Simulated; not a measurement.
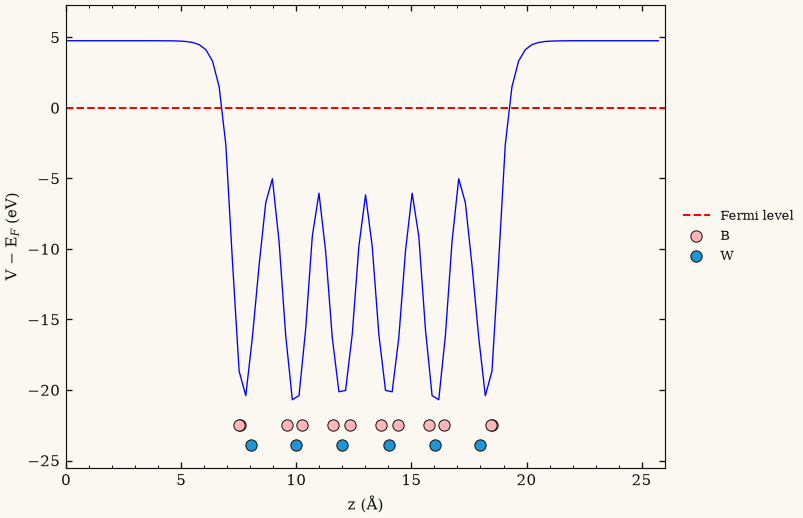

Write a caption with the findings.

Plane-averaged electrostatic potential energy of an electron across the slab; circles at the bottom mark the heights of the atoms. System: a (101) slab cut from B2W (P6/mmm), ended by B planes, 18 atoms in the cell. DFT PBE, scalar-relativistic, plane waves, PAW, no spin polarisation, 12×8×1 k mesh.

The work function is 4.77 eV, the same on both faces. The two vacuum levels agree, so the slab has no net dipole along its normal. The outermost atoms are 11.0 Å apart, which leaves 15.0 Å of vacuum in a cell 26.0 Å high.

Spin-orbit coupling is left out, which matters for W.

Time and hardware: the PBE single point behind this (18 atoms in its input) took 2.3 min (wall time) on 4 threads of Arm Neoverse V2, with a peak memory of 2.1 GiB. The host was shared, so the time is rough. The program was a development build.
